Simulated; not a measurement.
**ZrO₂: 8 runs along one coordinate**

System: ZrO₂ (Pmm2, 6 atoms in the cell).
Method: DFT PBE, scalar-relativistic, plane waves, PAW, no spin polarisation.

The 8 runs differ only in the geometry, by a shift of atoms along one path in a fixed cell. The shift s is measured from run 5: O3 moves along the Cartesian direction (0.00, 0.00, 1.00). The structure derives from an entry of the Crystallography Open Database.

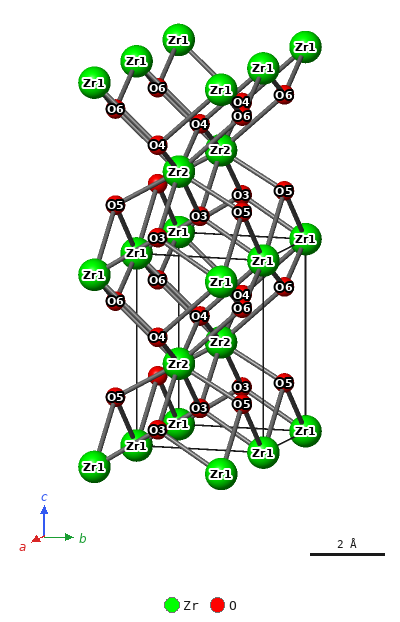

Figure 1. The structure of run 5 (ball-and-stick view of the cell of the calculation, repeated 2 × 1 × 2, seen slightly off an axis; atoms are numbered from 1 in the order of the input).

## Input of run 5
```yaml
crystal:
  lattice:
    - [3.6210708618, 0.0, 0.0]
    - [0.0, 3.6210708618, 0.0]
    - [0.0, 0.0, 5.2824585185]
  atoms:
    - { symbol: Zr, position: [0.0, 0.0, 0.0] }
    - { symbol: Zr, position: [0.5, 0.5, 0.5] }
    - { symbol: O, position: [0.0, 0.5, 0.2117187058] }
    - { symbol: O, position: [0.0, 0.5, 0.6927881265] }
    - { symbol: O, position: [0.5, 0.0, 0.3072118735] }
    - { symbol: O, position: [0.5, 0.0, 0.8072118735] }
basis:
  ecutwfc: 420
kpoints:
  mp_grid: { grid: [6, 6, 4] }
hamiltonian:
  xc: pbe
scf:
  occupations: { method: gaussian, width: 0.05 }
output:
  forces: true
  stress: true
  eigenvalues: true
```

Command:
```bash
dft run input.yaml --threads 1 --pin off --max-ram 2560MiB --backend cpu --events-out ev --progress --plain --runs-dir out
```

Run 7 differs from it as follows:
```diff
-    - { symbol: O, position: [0.0, 0.5, 0.2117187058] }
+    - { symbol: O, position: [0.0, 0.5, 0.2243454022] }
```

## Results, with one run withheld

```tsv
run	shift s of O3 (Å)	free energy per atom, from the lowest run given (meV)	pressure (GPa)	gap on the mesh (eV)	force along the path (eV/Å)
1	−0.3000	37.73	3.82	3.97	2.569
2	−0.2333	14.07	2.28	4.01	1.691
3	−0.1667	0.07	1.01	4.04	0.836
4	−0.0333	0.00	−0.71	3.97	−0.816
5	0.0000	5.64	−0.95	3.93	−1.217
6	0.0333	13.50	−1.12	3.89	−1.614
7	0.0667	?	?	?	?
8	0.1000	35.82	−1.22	3.76	−2.400
```

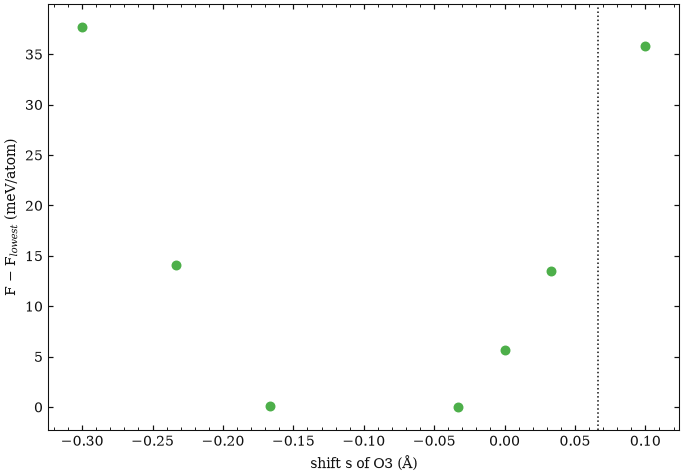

Figure 2. Free energy per atom of the runs given; the dotted line marks run 7.

Estimate the energy of run 7 from the others.

A cubic polynomial in the coordinate, fitted to the 7 runs given, misses them by at most 0.01 meV per atom. With x = s + 0.0857, it reads F = −4.3599 + 29.457 x + 1028.5 x² − 118.66 x³ (meV per atom). At run 7 it gives 23.60 meV per atom, and the run itself gives 23.59. The slope of the fit gives a force −dF/ds of −2.008 eV/Å along the path (summed over the atoms that move), and the printed forces give −2.009 eV/Å. The fit has its minimum at s = −0.1000 Å. The gap on the mesh lies between 3.76 eV (run 8) and 4.04 eV (run 3); run 7 has 3.83 eV. These are gaps of this functional on this mesh, which can miss the band edges; they aren't the measured gap.

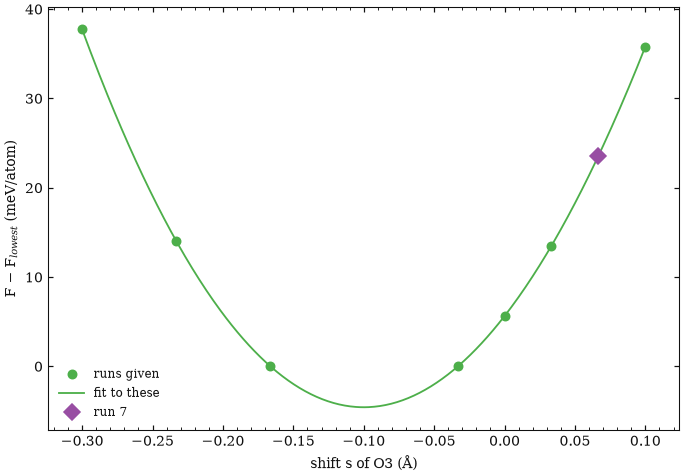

Figure 3. The fit and the withheld run.

## Output, shortened to warnings, some set-up lines, iterations and results (run 7)
```
Basis set: ecut = 420 eV, 1345 PW (Γ), exchange–correlation on 50×50×72 points (8 copies of the dense FFT grid, shifted against one another)
Symmetry: 4 space group operations
k-points: 48 of 144 (time reversal used)
Initial density: superposition of atomic densities (neutral atoms: chi_scale 0, normalization atom), corrected by the library's trained network
[...]
SCF iter   1: F=—  HF=-10647.678484 eV  |F-HF|=—  |Δ(HF+E_count)|=         —  Δρ=3.25e-3  dr2=2.20e-3  ethr=1.77e-3  ⟨swp⟩=4.8  Hψ=5907  notcnv=0
SCF iter   2: F=—  HF=-10647.678197 eV  |F-HF|=—  |Δ(HF+E_count)|=   2.87e-4  Δρ=1.66e-3  dr2=5.11e-4  ethr=4.58e-6  ⟨swp⟩=2.0  Hψ=2933  notcnv=0
SCF iter   3: F=—  HF=-10647.678420 eV  |F-HF|=—  |Δ(HF+E_count)|=   2.23e-4  Δρ=6.47e-4  dr2=2.00e-4  ethr=1.06e-6  ⟨swp⟩=2.0  Hψ=2093  notcnv=0
SCF iter   4: F=—  HF=-10647.678426 eV  |F-HF|=—  |Δ(HF+E_count)|=   5.27e-6  Δρ=1.11e-4  dr2=5.69e-6  ethr=4.17e-7  ⟨swp⟩=2.0  Hψ=1971  notcnv=0
SCF iter   5: F=—  HF=-10647.678358 eV  |F-HF|=—  |Δ(HF+E_count)|=   6.81e-5  Δρ=6.00e-5  dr2=2.16e-6  ethr=1.19e-8  ⟨swp⟩=2.0  Hψ=2097  notcnv=0
SCF iter   6: F=—  HF=-10647.678357 eV  |F-HF|=—  |Δ(HF+E_count)|=   6.45e-8  Δρ=1.95e-5  dr2=2.22e-7  ethr=4.50e-9  ⟨swp⟩=2.0  Hψ=2072  notcnv=0
SCF iter   7: F=-10647.678358 eV  HF=-10647.678358 eV  |F-HF|=2.89e-8  |Δ(HF+E_count)|=   1.12e-7  Δρ=5.52e-6  dr2=2.59e-8  ethr=2.08e-10  ⟨swp⟩=7.0  Hψ=5049  notcnv=0
SCF 1 converged in 7 iterations: F = -10647.678358 eV  dr2 = 2.59e-8
SCF converged after 7 iterations
Free energy (F): -10647.678358 eV
Harris-Foulkes:  -10647.678358 eV  (|F-HF|=2.89e-8)
Internal energy: -10647.678358 eV  (E = F + TS)
E sigma→0 (E₀):  -10647.678358 eV
Fermi energy:    12.823709 eV
--- Per-component energies (eV) ---
  E_band       = -161.700880
  E_kinetic    = 1371.398215
  E_local      = -2388.963188  (includes V_loc(G=0)·N_el)
  E_nonlocal   = 342.867763
  E_hartree    = 788.368385
  E_xc         = -622.746763
  E_vxc        = -764.045216  (∫ρ·V_xc dr)
  E_paw        = -6537.496530  (= ΣΔE_a)
  E_vpaw       = -299.708522  (= ΣTr[D̂ρ^β])
  E_aug_tail   = 0.009965  (compensation charges beyond the density's cutoff)
  E_ewald      = -3601.116205
  E_smearing   = -0.000000  (= −TS)
  E_closure    = 0.000000  (closes the sum)
  Σ components = -10647.678358   (vs F -10647.678358, Δ=0.00e0)
--- Forces (eV/Å), atoms counted from 1 ---
  atom   1  Zr     0.00000000     0.00000000     0.85281823
  atom   2  Zr     0.00000000     0.00000000    -0.17433588
  atom   3  O      0.00000000     0.00000000    -2.00912573
  atom   4  O      0.00000000     0.00000000     1.32628511
  atom   5  O      0.00000000     0.00000000    -0.21665209
  atom   6  O      0.00000000     0.00000000     0.22098961
  max |Σ_I F_I| component: 2.08e-5 eV/Å
--- Stress (GPa, compression-positive) ---
        1.582586       0.000000       0.000000
        0.000000      -2.780751       0.000000
        0.000000       0.000000      -2.424068
  P = ⅓ Tr σ = -1.2074 GPa (-12.074 kbar)
```

Cost: 8 timed runs behind this (PBE single point; inputs of 6 atoms) needed 7.8 to 8.2 s of wall time each (median 8.2 s), on one thread of Arm Neoverse V1. The hosts were shared, and the program was a development build.
